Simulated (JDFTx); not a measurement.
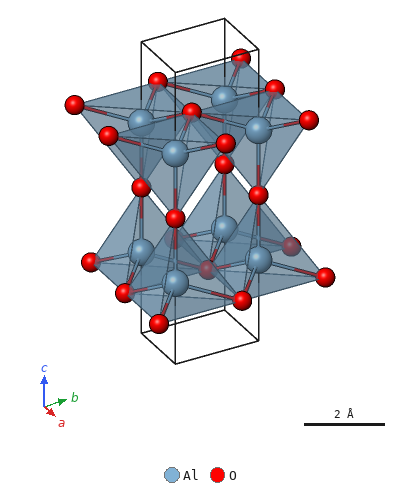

*The structure as given in the input (polyhedral view of the cell of the calculation, seen slightly off an axis; polyhedra are completed across the faces of the cell).*

# Single-point calculation of Al2O3

System: Al2O3 (5 atoms in the cell).
Method: Kohn-Sham DFT of a periodic cell, PBEsol, PseudoDojo-SR-PBEsol-0.4.1-standard, no spin polarisation (JDFTx 1.7.0 (patched build)).

The structure derives from a Materials Project entry.

## Log
```
*************** JDFTx 1.7.0 (patched build) ***************

Input parsed successfully to the following command list (including defaults):
[... the input with its defaults ...]

---------- Setting up symmetries ----------

Found 24 point-group symmetries of the bravais lattice
Found 12 space-group symmetries with basis
Applied RMS atom displacement 2.08215e-10 bohrs to make symmetries exact.

---------- Initializing the Grid ----------
R =
[      5.70222     -2.85111            0  ]
[            0      4.93826            0  ]
[            0            0       14.314  ]
unit cell volume = 403.068
G =
[    1.10188   0.636174         -0  ]
[          0    1.27235          0  ]
[          0         -0   0.438954  ]
Minimum fftbox size, Smin = [  48  48  120  ]
Chosen fftbox size, S = [  48  48  120  ]

---------- Initializing tighter grid for wavefunction operations ----------
R =
[      5.70222     -2.85111            0  ]
[            0      4.93826            0  ]
[            0            0       14.314  ]
unit cell volume = 403.068
G =
[    1.10188   0.636174         -0  ]
[          0    1.27235          0  ]
[          0         -0   0.438954  ]
Minimum fftbox size, Smin = [  36  36  84  ]
Chosen fftbox size, S = [  36  36  84  ]

---------- Exchange Correlation functional ----------
Initalized PBEsol GGA exchange.
Initalized PBEsol GGA correlation.

---------- Setting up pseudopotentials ----------
Width of ionic core gaussian charges (only for fluid interactions / plotting) set to 0

Reading pseudopotential file 'pseudo/Al.upf':
  'Al' pseudopotential, 'PBESOL' functional
  Generated using ONCVPSP code by D. R. Hamann
  3 valence electrons, 2 orbitals, 6 projectors, 1001 radial grid points, with lMax = 2
    3S    l: 0   occupation:  2.0   eigenvalue: -0.283523
    3P    l: 1   occupation:  1.0   eigenvalue: -0.098840
  Core radius for overlap checks: 1.74 bohrs.

Reading pseudopotential file 'pseudo/O.upf':
  'O' pseudopotential, 'PBESOL' functional
  Generated using ONCVPSP code by D. R. Hamann
  6 valence electrons, 2 orbitals, 5 projectors, 936 radial grid points, with lMax = 2
    2S    l: 0   occupation:  2.0   eigenvalue: -0.874950
    2P    l: 1   occupation:  4.0   eigenvalue: -0.329796
  Core radius for overlap checks: 1.39 bohrs.

Initialized 2 species with 5 total atoms.

Folded 1 k-points by 10x10x4 to 400 k-points.

---------- Setting up k-points, bands, fillings ----------
Reduced to 50 k-points under symmetry.
Computing the number of bands and number of electrons
Calculating initial fillings.
nElectrons:  24.000000   nBands: 18   nStates: 50

----- Setting up reduced wavefunction bases (one per k-point) -----
average nbasis = 5239.722 , ideal nbasis = 5240.183

---------- Setting up ewald sum ----------
Optimum gaussian width for ewald sums = 2.253588 bohr.
Real space sum over 1183 unit cells with max indices [  6  6  3  ]
Reciprocal space sum over 2783 terms with max indices [  5  5  11  ]

---------- Allocating electronic variables ----------
Initializing wave functions:  linear combination of atomic orbitals
Al pseudo-atom occupations:   s ( 2 )  p ( 1 )
O pseudo-atom occupations:   s ( 2 )  p ( 4 )
	FillingsUpdate:  mu: +0.427375173  nElectrons: 24.000000
LCAOMinimize: Iter:   0  F: -51.8221702665840240  |grad|_K:  7.546e-03  alpha:  1.000e+00
	FillingsUpdate:  mu: +0.280805523  nElectrons: 24.000000
LCAOMinimize: Iter:   1  F: -52.1408245665211609  |grad|_K:  1.655e-03  alpha:  3.802e-01  linmin: -4.585e-01  cgtest:  8.736e-01
LCAOMinimize: Encountered beta<0, resetting CG.
[... 9 lines of inner loops ...]
LCAOMinimize: Iter:   6  F: -52.1543907416176538  |grad|_K:  1.640e-06  alpha:  3.389e-01  linmin: -4.934e-04  cgtest:  5.993e-02
	FillingsUpdate:  mu: +0.250576884  nElectrons: 24.000000
LCAOMinimize: Iter:   7  F: -52.1543907602834764  |grad|_K:  5.957e-07  alpha:  6.294e-01  linmin:  3.476e-05  cgtest: -3.941e-04
LCAOMinimize: Converged (|Delta F|<1.000000e-06 for 2 iters).

-------- Electronic minimization -----------
Will mix electronic density at each iteration.
	FillingsUpdate:  mu: +0.250576884  nElectrons: 24.000000
	FillingsUpdate:  mu: +0.233838517  nElectrons: 24.000000
SCF: Cycle:  0   F: -52.360224316033147   dF: -2.058e-01   |Residual|: 2.793e-01   |deigs|: 4.301e-02
	FillingsUpdate:  mu: +0.211205091  nElectrons: 24.000000
SCF: Cycle:  1   F: -52.413999795102676   dF: -5.378e-02   |Residual|: 7.642e-02   |deigs|: 2.565e-02
	FillingsUpdate:  mu: +0.213594366  nElectrons: 24.000000
SCF: Cycle:  2   F: -52.417309593973378   dF: -3.310e-03   |Residual|: 3.126e-02   |deigs|: 4.064e-03
	FillingsUpdate:  mu: +0.219219653  nElectrons: 24.000000
SCF: Cycle:  3   F: -52.418630640084245   dF: -1.321e-03   |Residual|: 8.878e-03   |deigs|: 5.443e-03
	FillingsUpdate:  mu: +0.219749055  nElectrons: 24.000000
SCF: Cycle:  4   F: -52.418804250393713   dF: -1.736e-04   |Residual|: 4.907e-03   |deigs|: 1.166e-03
	FillingsUpdate:  mu: +0.221364022  nElectrons: 24.000000
SCF: Cycle:  5   F: -52.418864844482130   dF: -6.059e-05   |Residual|: 1.782e-03   |deigs|: 1.157e-03
	FillingsUpdate:  mu: +0.222244337  nElectrons: 24.000000
SCF: Cycle:  6   F: -52.418882836922094   dF: -1.799e-05   |Residual|: 1.061e-03   |deigs|: 6.204e-04
	FillingsUpdate:  mu: +0.222123427  nElectrons: 24.000000
SCF: Cycle:  7   F: -52.418884035368016   dF: -1.198e-06   |Residual|: 4.132e-04   |deigs|: 1.875e-04
	FillingsUpdate:  mu: +0.222147546  nElectrons: 24.000000
SCF: Cycle:  8   F: -52.418884430940416   dF: -3.956e-07   |Residual|: 2.728e-04   |deigs|: 1.003e-04
	FillingsUpdate:  mu: +0.222175856  nElectrons: 24.000000
SCF: Cycle:  9   F: -52.418884540248378   dF: -1.093e-07   |Residual|: 8.363e-05   |deigs|: 7.307e-05
	FillingsUpdate:  mu: +0.222175302  nElectrons: 24.000000
SCF: Cycle: 10   F: -52.418884568097859   dF: -2.785e-08   |Residual|: 4.390e-05   |deigs|: 5.802e-05
	FillingsUpdate:  mu: +0.222171157  nElectrons: 24.000000
SCF: Cycle: 11   F: -52.418884578245212   dF: -1.015e-08   |Residual|: 2.489e-05   |deigs|: 6.933e-05
	FillingsUpdate:  mu: +0.222166547  nElectrons: 24.000000
SCF: Cycle: 12   F: -52.418884582368271   dF: -4.123e-09   |Residual|: 1.759e-05   |deigs|: 5.640e-05
	FillingsUpdate:  mu: +0.222166938  nElectrons: 24.000000
SCF: Cycle: 13   F: -52.418884583687039   dF: -1.319e-09   |Residual|: 8.109e-06   |deigs|: 4.542e-05
	FillingsUpdate:  mu: +0.222166542  nElectrons: 24.000000
SCF: Cycle: 14   F: -52.418884584188149   dF: -5.011e-10   |Residual|: 1.533e-06   |deigs|: 5.847e-05
	FillingsUpdate:  mu: +0.222166926  nElectrons: 24.000000
SCF: Cycle: 15   F: -52.418884584366332   dF: -1.782e-10   |Residual|: 1.323e-06   |deigs|: 4.175e-05
SCF: Converged (|Delta E|<1.000000e-09 for 2 iters).

Setting wave functions to eigenvectors of Hamiltonian
Converging empty states (this may take a while):
EmptyStates: None of the convergence criteria satisfied.
|deigs|: 1.020e-03

# Stress tensor in Cartesian coordinates [Eh/a0^3]:
[  0.000157701            0            0  ]
[            0  0.000157701            0  ]
[            0            0  9.15748e-05  ]

# Ionic positions in lattice coordinates:
ion Al   0.000000000000000   0.000000000000000   0.722049000000000 1
ion Al   0.000000000000000   0.000000000000000   0.277951000000000 1
ion O   0.000000000000000   0.000000000000000   0.500000000000000 1
ion O   0.666666666666667   0.333333333333333   0.800546000000000 1
ion O   0.333333333333333   0.666666666666667   0.199454000000000 1

# Forces in Cartesian coordinates:
force Al  -0.000000000000000  -0.000000000000000  -0.001574880651928 1
force Al   0.000000000000000   0.000000000000000   0.001574880651928 1
force O   0.000000000000000   0.000000000000000  -0.000000000000000 1
force O   0.000000000000000  -0.000000000000000  -0.004112293663379 1
force O   0.000000000000000   0.000000000000000   0.004112293663380 1

# Energy components:
   Eewald =      -35.9858028910847807
       EH =       17.7854110685066082
     Eloc =      -49.6518184068280064
      Enl =       -7.2062890919790776
      Exc =      -14.7238742774990481
 Exc_core =        1.9423135574281301
       KE =       35.4211754570904702
-------------------------------------
     Etot =      -52.4188845843656992
       TS =        0.0000000000006343
-------------------------------------
        F =      -52.4188845843663316

IonicMinimize: Iter:   0  F: -52.418884584366332  |grad|_K:  1.608e-03
IonicMinimize: None of the convergence criteria satisfied after 0 iterations.

#--- Lowdin population analysis ---
# oxidation-state Al +1.298 +1.298
# oxidation-state O -0.826 -0.782 -0.782

Dumping 'run.eigStats' ...
	eMin: -0.537684 at state 0 ( [ +0.000000 +0.000000 +0.000000 ] spin 0 )
	HOMO: +0.179411 at state 0 ( [ +0.000000 +0.000000 +0.000000 ] spin 0 )
	mu  : +0.222166
	LUMO: +0.259527 at state 0 ( [ +0.000000 +0.000000 +0.000000 ] spin 0 )
	eMax: +0.617381 at state 0 ( [ +0.000000 +0.000000 +0.000000 ] spin 0 )
	HOMO-LUMO gap: +0.080117
	Optical gap  : +0.080117 at state 0 ( [ +0.000000 +0.000000 +0.000000 ] spin 0 )
WARNING: the last solve of the electrons (or of bands or displaced states from it) ended unconverged.
Done!
```

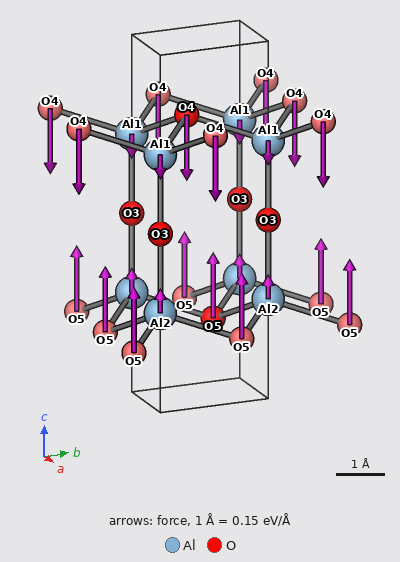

*Forces on the atoms as pink arrows (ball-and-stick view of the cell of the calculation, seen slightly off an axis; neighbours outside the cell are drawn fainter; atoms are numbered from 1 in the order of the input).*

The largest act on O4, O5 (0.21 eV/Å); Al1, Al2 (0.08 eV/Å). The geometry is not a stationary point of this energy.

This output came from the following input.

## Input file
```
lattice \
    5.7022155940    -2.8511077970     0.0000000000 \
    0.0000000000     4.9382635623     0.0000000000 \
    0.0000000000     0.0000000000    14.3139875379
coords-type Lattice
ion Al     0.0000000000     0.0000000000     0.7220490000 1
ion Al     0.0000000000     0.0000000000     0.2779510000 1
ion O      0.0000000000     0.0000000000     0.5000000000 1
ion O      0.6666666667     0.3333333333     0.8005460000 1
ion O      0.3333333333     0.6666666667     0.1994540000 1

ion-species pseudo/Al.upf
ion-species pseudo/O.upf
elec-cutoff 42 336
elec-ex-corr gga-PBEsol
kpoint-folding 10 10 4
elec-smearing Fermi 0.0018374661
elec-n-bands 18
electronic-SCF nIterations 100 energyDiffThreshold 1e-09
electronic-minimize nIterations 30 energyDiffThreshold 1e-7
converge-empty-states yes
forces-output-coords Cartesian

dump-name run.$VAR
dump End Ecomponents EigStats BandEigs Kpoints Forces Stress ElecDensity Dtot KEdensity
```

Launched with:
```bash
jdftx -c 1 -i Al2O3.in -o Al2O3.out
```

## Results in brief

| quantity | value |
| --- | --- |
| outcome | converged |
| space group (tolerance 0.01 Å) | P-3m1 (164) |
| electrons treated | 24 |
| free energy | −1426.3905 eV |
| gap on the k-point mesh | 2.18 eV |
| pressure | −3.99 GPa |
| largest force (length of the vector) | 0.211 eV/Å |
| hardware | 1 thread of Intel Xeon (Granite Rapids), 32 GiB of memory available, shared host |
| wall time | 2.7 min |
| peak memory | 0.45 GiB |

Notes on the run: WARNING: the last solve of the electrons (or of bands or displaced states from it) ended unconverged.
